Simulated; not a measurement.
Ir

The calculation's input:

```
crystal:
  lattice:
    - [-0.057591, 1.8909045, 1.8909045]
    - [1.8909045, -0.057591, 1.8909045]
    - [1.8909045, 1.8909045, -0.057591]
  atoms:
    - { symbol: Ir, position: [0.0, 0.0, 0.0] }
kpoints:
  mp_grid: { grid: [15, 15, 15] }
scf:
  occupations: { method: fermi_dirac, width: 0.05 }
hamiltonian:
  xc: pbe
  pseudopotentials: { kind: paw }
output:
  forces: true
  stress: true
  eigenvalues: true
  efg: { contact_densities: true }
  write_density: true
  write_potential: true
  elf: true
  volumetric_format: npy
```

Launched as:

```sh
dft run input.yaml --threads 1 --pin off --max-ram 3072MiB --backend cpu --events-out ev --progress --plain --runs-dir out
```

Below, planes, directions and counts refer to the conventional cell (a = 2.76 Å, b = 2.76 Å, c = 6.45 Å, α = 90.00°, β = 90.00°, γ = 120.00°).

Space group R-3m; changed on purpose from its base cell (equal xy, yz and zx shear strains of -3 %, PAW files); computed pressure about 10 GPa in this cell; computed without spin polarisation.

Method: DFT, PBE, PAW with the program's default frozen-core files, scalar-relativistic.

Predict the valence pseudo-density and electron localisation function between the atoms.

Answer. Ir–Ir (2.76 Å): ρ is about 0.42 e/Å³ halfway; the ELF is about 0.35 at the midpoint.

Metal or insulator at this level of theory?

Answer. It has no gap at the Fermi level in this calculation.

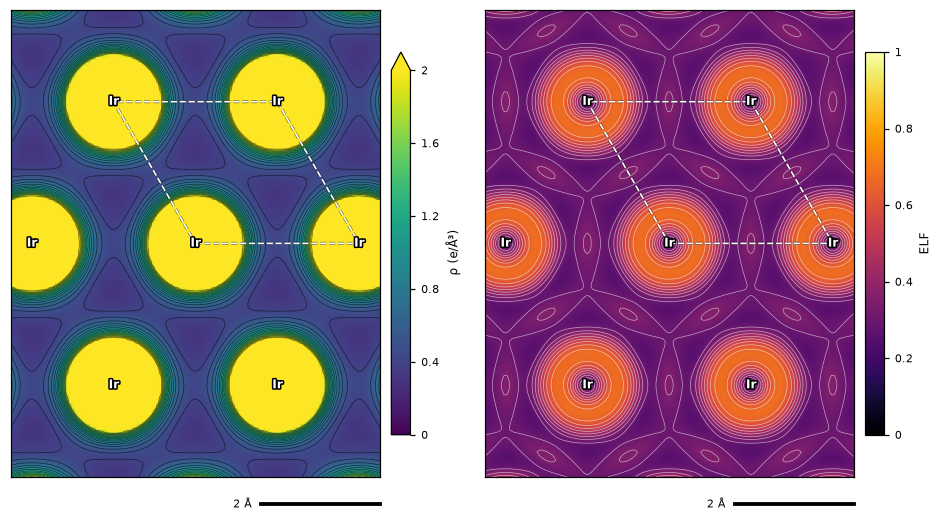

Computed valence pseudo-density and electron localisation function on the (001) plane of the conventional cell, in this order. 

In a PAW calculation such maps are meaningful between the atoms, not at the nuclei.

The run behind this took 4.9 s of wall time on one thread of Arm Neoverse V2, with a peak memory of 0.39 GiB. The host was shared with other jobs. The program was a development build.
